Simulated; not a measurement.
# ZrS2 (P-3m1): reference runs

How does ZrS2 come out in PBE? The cell is run as given and disturbed.

Program: an electronic-structure code. These are calculated values, not measurements. Logs are shortened: lines on timing, memory, paths and dates and some standing lists are left out, and cuts for length are marked.

### Step 1. Starting point

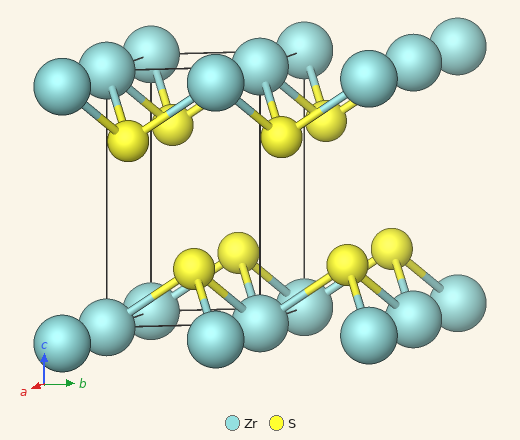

The structure, seen slightly off an axis (zirconium light teal, sulfur yellow).

The cell is a database's computed one.

### Step 2. Single point, PBE

input.yaml reads:

```yaml
crystal:
  lattice:
    - [3.6913825498, 0.0, 0.0]
    - [-1.8456912749, 3.1968310632, 0.0]
    - [0.0, 0.0, 6.04107701]
  atoms:
    - { symbol: Zr, position: [0.0, 0.0, 0.0] }
    - { symbol: S, position: [0.3333333333, 0.6666666667, 0.23790997] }
    - { symbol: S, position: [0.6666666667, 0.3333333333, 0.76209003] }
hamiltonian:
  xc: pbe
  pseudopotentials: { kind: paw }
kpoints:
  mp_grid: { grid: [8, 8, 5] }
scf:
  occupations: { method: fermi_dirac, width: 0.05 }
output:
  forces: true
  stress: true
  eigenvalues: true
```

Potentials or basis: built-in PAW.

The run is started by

```bash
$ dft run input.yaml --threads 2 --pin off --max-ram 5120MiB --backend cpu --events-out ev --progress --plain --runs-dir out
```

The log of the run:

```text
Warning: RAYON_NUM_THREADS=2 ignored (pool sized by the plan → 2); use --threads N
Engine: dft, aarch64-unknown-linux-gnu
Pseudopotentials: kind: paw
Pseudopotential: Zr, paw, valence charge 12, recommended cutoff 420 eV (normal), Zr.paw
Pseudopotential: S, paw, valence charge 6, recommended cutoff 420 eV (normal), S.paw
Functional definition: PBE
  parameter kappa = 0.804
  parameter beta = 0.06672455060314922
  exchange = pbe_x(kappa = kappa, mu = beta*pi^2/3)
  correlation = pbe_c(beta = beta)
Crystal: 3 atoms, lattice volume = 71.289 Å³
Basis set: ecut = 420 eV, 1389 PW (Γ), exchange–correlation on 50×50×90 points (8 copies of the dense FFT grid, shifted against one another)
Bands: 16, of which v1, the nominal top of the filled ones, is band 12 counted from 1 (11 counted from 0)
Symmetry: 12 space group operations
Space group: P-3m1 (ITA 164), of the structure as read, at distance tolerance 4.1e-5 Å
k-points: 40 of 320
Non-local potential: Zr, projectors of the file, l = 0: 3, l = 1: 2, l = 2: 2, l = 3: 2
Non-local potential: S, projectors of the file, l = 0: 2, l = 1: 2, l = 2: 2
PAW form: soft (Blöchl's): semilocal exchange-correlation on the pseudo side does not see the compensation charge
PAW one-centre angular grid: Zr, 590 points (default); XC on 64 Gauss nodes
PAW one-centre angular grid: S, 110 points (default); XC on 64 Gauss nodes
Initial density: superposition of atomic densities (neutral atoms: chi_scale 0, normalization atom), corrected by the library's trained network
Initial wavefunctions: pseudopotential atomic-orbital guess
Functional: x = pbe(κ = 0.804, μ = 0.2195149727645171), c = pbe(β = 0.06672455060314922)
SCF iter   1: F=—  HF=-5992.636563 eV  |F-HF|=—  |Δ(HF+E_count)|=         —  Δρ=1.25e-3  dr2=1.73e-3  ethr=1.77e-3  ⟨swp⟩=5.7  Hψ=3540  notcnv=0
preconditioner: auto → Resta (q_TF=auto, 2.276 Å⁻¹)  ε∞=6.2  [insulator: Δε(μ)=1.048 eV  Ē_g=7.720 eV  σ=0.050 eV  W_gap=1.00  n_scr=22 (ndim 8)  ℏωp=17.6 eV  f_vac=0.029  D(μ)=0.00/eV (n_scr^D=0)  ε∞_Penn≈6.2]
SCF iter   2: F=—  HF=-5992.635871 eV  |F-HF|=—  |Δ(HF+E_count)|=   6.93e-4  Δρ=6.54e-4  dr2=3.44e-4  ethr=7.19e-6  ⟨swp⟩=2.0  Hψ=1273  notcnv=0
SCF iter   3: F=—  HF=-5992.636080 eV  |F-HF|=—  |Δ(HF+E_count)|=   2.09e-4  Δρ=1.72e-4  dr2=2.26e-5  ethr=1.43e-6  ⟨swp⟩=2.0  Hψ=884  notcnv=0
SCF iter   4: F=—  HF=-5992.636094 eV  |F-HF|=—  |Δ(HF+E_count)|=   1.48e-5  Δρ=5.62e-5  dr2=3.34e-6  ethr=9.40e-8  ⟨swp⟩=2.0  Hψ=862  notcnv=0
SCF iter   5: F=—  HF=-5992.636097 eV  |F-HF|=—  |Δ(HF+E_count)|=   2.94e-6  Δρ=1.31e-5  dr2=2.43e-7  ethr=1.39e-8  ⟨swp⟩=2.0  Hψ=909  notcnv=0
SCF iter   6: F=-5992.636097 eV  HF=-5992.636097 eV  |F-HF|=1.31e-8  |Δ(HF+E_count)|=   1.94e-7  Δρ=5.31e-6  dr2=4.49e-8  ethr=4.17e-10  ⟨swp⟩=5.6  Hψ=2509  notcnv=0
SCF 1 converged in 6 iterations: F = -5992.636097 eV  dr2 = 4.49e-8
SCF converged after 6 iterations
Free energy (F): -5992.636097 eV
Harris-Foulkes:  -5992.636097 eV  (|F-HF|=1.31e-8)
Internal energy: -5992.636096 eV  (E = F + TS)
E sigma→0 (E₀):  -5992.636097 eV
Entropy (-TS):   -0.000002 eV (-0.001 meV/atom)
Fermi energy:    6.955509 eV
--- Per-component energies (eV) ---
  E_band       = -178.973375
  E_kinetic    = 546.022438
  E_local      = -1385.224914  (includes V_loc(G=0)·N_el)
  E_nonlocal   = 134.534306
  E_hartree    = 490.741816
  E_xc         = -356.634938
  E_vxc        = -366.637125  (∫ρ·V_xc dr)
  E_paw        = -4153.791550  (= ΣΔE_a)
  E_vpaw       = -89.156704  (= ΣTr[D̂ρ^β])
  E_aug_tail   = 0.000027  (compensation charges beyond the density's cutoff)
  E_ewald      = -1268.283280
  E_smearing   = -0.000002  (= −TS)
  E_closure    = 0.000000  (closes the sum)
  Σ components = -5992.636097   (vs F -5992.636097, Δ=0.00e0)
--- Forces (eV/Å), atoms counted from 1 ---
  atom   1  Zr     0.00000000    -0.00000000     0.00000000
  atom   2  S      0.00000000    -0.00000000     0.04448889
  atom   3  S      0.00000000     0.00000000    -0.04448889
  max |Σ_I F_I| component: 2.71e-31 eV/Å
--- Stress (GPa, compression-positive) ---
        0.130915       0.000000       0.000000
        0.000000       0.130915       0.000000
       -0.000000       0.000000       1.191282
  P = ⅓ Tr σ = 0.4844 GPa (4.844 kbar)
--- Band table (eV; the first three rows and the last of 40) ---
  k-point 0: bands = ["-42.5474", "-20.6050", "-20.4585", "-20.4585", "-6.1384", "-4.7425", "2.2344", "3.6625", "3.6625", "6.3427", "6.3427", "6.3847", "8.0216", "8.0216", "8.8655", "11.4339"]
  k-point 1: bands = ["-42.5474", "-20.6052", "-20.4585", "-20.4585", "-6.0830", "-4.8328", "2.4729", "3.6718", "3.6718", "5.8786", "6.3088", "6.3088", "8.0128", "8.0128", "9.0227", "11.5290"]
  k-point 2: bands = ["-42.5474", "-20.6054", "-20.4585", "-20.4585", "-5.9745", "-4.9957", "2.9959", "3.6871", "3.6871", "5.0357", "6.2548", "6.2548", "7.9984", "7.9984", "9.1657", "11.6911"]
  k-point 39: bands = ["-42.5281", "-20.6581", "-20.5904", "-20.5455", "-5.0063", "-4.8234", "2.7488", "3.0977", "3.7452", "4.3885", "4.6039", "5.0112", "8.5280", "9.4025", "9.5502", "11.5074"]
```

It took 1.4 s on 2 threads of Arm Neoverse V1, shared host; peak memory 0.34 GiB.

What came out:

```
Free energy            : -5992.6361 eV
Pressure               : 0.5 GPa
Largest force          : 0.044 eV/Å
Band gap on the k mesh : 1.05 eV, indirect (least direct gap 1.64 eV)
```

Forces on the atoms (eV/Å):
```
Zr   0.000  0.000  0.000
S    0.000  0.000  0.044
S    0.000  0.000 -0.044
```

Levels at points of the mesh, in eV from the valence-band top:
```csv
k point,band 9,band 10,band 11,band 12,band 13,band 14,band 15,band 16
"(0.00, 0.00, 0.00)",-2.77,-0.09,-0.09,-0.05,1.59,1.59,2.43,5.00
"(0.00, -0.50, 0.00)",-2.44,-2.34,-1.65,-1.17,1.20,3.24,3.50,5.67
```

Caveat: odd divisions of the mesh miss points on the zone boundary, where band edges often lie, so the gap on the mesh can be too wide; this functional lacks dispersion, which binds the layers, so pressure and spacing across them come out too large.

### Step 3. Single point, PBE (atoms moved at random, drawn with an rms of 0.05 Å)

input.yaml reads:

```yaml
crystal:
  lattice:
    - [3.6913825498, 0.0, 0.0]
    - [-1.8456912749, 3.1968310632, 0.0]
    - [0.0, 0.0, 6.04107701]
  atoms:
    - { symbol: Zr, position: [0.002334, 0.001469, 0.000653] }
    - { symbol: S, position: [0.327143, 0.668184, 0.243608] }
    - { symbol: S, position: [0.672273, 0.346626, 0.755041] }
hamiltonian:
  xc: pbe
  pseudopotentials: { kind: paw }
kpoints:
  mp_grid: { grid: [8, 8, 5] }
scf:
  occupations: { method: fermi_dirac, width: 0.05 }
output:
  forces: true
  stress: true
  eigenvalues: true
```

Potentials or basis: built-in PAW.

The run is started by

```bash
$ dft run input.yaml --threads 2 --pin off --max-ram 5120MiB --backend cpu --events-out ev --progress --plain --runs-dir out
```

The log of the run:

```text
Warning: RAYON_NUM_THREADS=2 ignored (pool sized by the plan → 2); use --threads N
[... 9 set-up lines as earlier in the session ...]
Crystal: 3 atoms, lattice volume = 71.289 Å³
Basis set: ecut = 420 eV, 1389 PW (Γ), exchange–correlation on 50×50×90 points (8 copies of the dense FFT grid, shifted against one another)
Bands: 16, of which v1, the nominal top of the filled ones, is band 12 counted from 1 (11 counted from 0)
Symmetry: 1 space group operations
Space group: P1 (ITA 1), of the structure as read, at distance tolerance 4.1e-5 Å
k-points: 162 of 320 (time reversal used)
[... 8 set-up lines as earlier in the session ...]
SCF iter   1: F=—  HF=-5992.619299 eV  |F-HF|=—  |Δ(HF+E_count)|=         —  Δρ=1.22e-3  dr2=1.62e-3  ethr=1.77e-3  ⟨swp⟩=5.6  Hψ=14271  notcnv=0
preconditioner: auto → Resta (q_TF=auto, 2.276 Å⁻¹)  ε∞=6.3  [insulator: Δε(μ)=0.939 eV  Ē_g=7.629 eV  σ=0.050 eV  W_gap=1.00  n_scr=22 (ndim 8)  ℏωp=17.6 eV  f_vac=0.023  D(μ)=0.00/eV (n_scr^D=0)  ε∞_Penn≈6.3]
SCF iter   2: F=—  HF=-5992.618682 eV  |F-HF|=—  |Δ(HF+E_count)|=   6.17e-4  Δρ=6.37e-4  dr2=3.22e-4  ethr=6.73e-6  ⟨swp⟩=2.1  Hψ=4981  notcnv=0
SCF iter   3: F=—  HF=-5992.618864 eV  |F-HF|=—  |Δ(HF+E_count)|=   1.82e-4  Δρ=1.64e-4  dr2=2.08e-5  ethr=1.34e-6  ⟨swp⟩=2.0  Hψ=3570  notcnv=0
SCF iter   4: F=—  HF=-5992.618922 eV  |F-HF|=—  |Δ(HF+E_count)|=   5.87e-5  Δρ=5.42e-5  dr2=3.08e-6  ethr=8.67e-8  ⟨swp⟩=2.0  Hψ=3501  notcnv=0
SCF iter   5: F=—  HF=-5992.618925 eV  |F-HF|=—  |Δ(HF+E_count)|=   2.36e-6  Δρ=1.35e-5  dr2=2.78e-7  ethr=1.28e-8  ⟨swp⟩=2.0  Hψ=3673  notcnv=0
SCF iter   6: F=-5992.618925 eV  HF=-5992.618925 eV  |F-HF|=2.80e-8  |Δ(HF+E_count)|=   1.91e-7  Δρ=6.23e-6  dr2=6.30e-8  ethr=4.17e-10  ⟨swp⟩=5.5  Hψ=10462  notcnv=0
SCF 1 converged in 6 iterations: F = -5992.618925 eV  dr2 = 6.30e-8
SCF converged after 6 iterations
Free energy (F): -5992.618925 eV
Harris-Foulkes:  -5992.618925 eV  (|F-HF|=2.80e-8)
Internal energy: -5992.618921 eV  (E = F + TS)
E sigma→0 (E₀):  -5992.618923 eV
Entropy (-TS):   -0.000004 eV (-0.001 meV/atom)
Fermi energy:    6.936099 eV
--- Per-component energies (eV) ---
  E_band       = -178.292567
  E_kinetic    = 544.499252
  E_local      = -1351.502089  (includes V_loc(G=0)·N_el)
  E_nonlocal   = 134.524382
  E_hartree    = 474.612188
  E_xc         = -356.105723
  E_vxc        = -365.937381  (∫ρ·V_xc dr)
  E_paw        = -4153.728392  (= ΣΔE_a)
  E_vpaw       = -89.107225  (= ΣTr[D̂ρ^β])
  E_aug_tail   = 0.000027  (compensation charges beyond the density's cutoff)
  E_ewald      = -1284.918567
  E_smearing   = -0.000004  (= −TS)
  E_closure    = 0.000000  (closes the sum)
  Σ components = -5992.618925   (vs F -5992.618925, Δ=0.00e0)
--- Forces (eV/Å), atoms counted from 1 ---
  atom   1  Zr    -0.04483992     0.04691241    -0.10324529
  atom   2  S      0.09486248     0.09505314    -0.31495462
  atom   3  S     -0.05002155    -0.14196659     0.41818510
  max |Σ_I F_I| component: 1.48e-5 eV/Å
--- Stress (GPa, compression-positive) ---
       -1.616892      -0.144765       0.469579
       -0.144765      -1.202713       0.768163
        0.469579       0.768163      -1.345175
  P = ⅓ Tr σ = -1.3883 GPa (-13.883 kbar)
--- Band table (eV; the first three rows and the last of 162) ---
  k-point 0: bands = ["-42.5889", "-20.6274", "-20.4906", "-20.4872", "-6.0582", "-4.7186", "2.2514", "3.8211", "3.8552", "6.3767", "6.4002", "6.4429", "8.0425", "8.0860", "8.7459", "11.1943"]
  k-point 1: bands = ["-42.5889", "-20.6275", "-20.4906", "-20.4872", "-5.9956", "-4.8183", "2.5009", "3.8311", "3.8675", "5.8991", "6.3431", "6.3617", "8.0329", "8.0764", "8.9174", "11.2998"]
  k-point 2: bands = ["-42.5889", "-20.6277", "-20.4906", "-20.4872", "-5.8676", "-5.0040", "3.0600", "3.8469", "3.8876", "5.0069", "6.2855", "6.2935", "8.0172", "8.0607", "9.0679", "11.4785"]
  k-point 161: bands = ["-42.5719", "-20.7258", "-20.5751", "-20.5409", "-5.1741", "-4.6309", "2.1711", "3.4148", "3.9843", "4.2460", "5.5309", "5.5902", "7.4220", "9.6905", "9.9900", "11.5994"]
```

It took 8 s on 2 threads of Arm Neoverse V1, shared host; peak memory 0.48 GiB.

What came out:

```
Free energy            : -5992.6189 eV
Pressure               : -1.4 GPa
Largest force          : 0.444 eV/Å
Band gap on the k mesh : 0.95 eV, indirect (least direct gap 1.60 eV)
```

Forces in eV/Å, atoms in the order of the input:
```
Zr  -0.045  0.047 -0.103
S    0.095  0.095 -0.315
S   -0.050 -0.142  0.418
```

Levels at points of the mesh, in eV from the valence-band top:
```tsv
k point	band 8	band 9	band 10	band 11	band 12	band 13	band 14	band 15	band 16
(0.00, 0.00, 0.00)	-2.63	-2.60	-0.08	-0.05	-0.01	1.59	1.63	2.29	4.74
(0.00, -0.50, 0.00)	-2.49	-2.33	-2.30	-1.74	-1.13	1.09	3.24	3.53	5.48
(-0.50, 0.00, 0.00)	-2.56	-2.40	-2.38	-1.66	-1.12	1.14	3.25	3.55	5.55
(-0.50, -0.50, 0.00)	-2.52	-2.38	-2.33	-1.70	-1.13	1.11	3.24	3.54	5.52
```

Caveat: odd divisions of the mesh miss points on the zone boundary, where band edges often lie, so the gap on the mesh can be too wide.

### Step 4. Against experiment

Step 2. The gap isn't set beside the measured one, since this odd mesh misses points on the zone boundary.
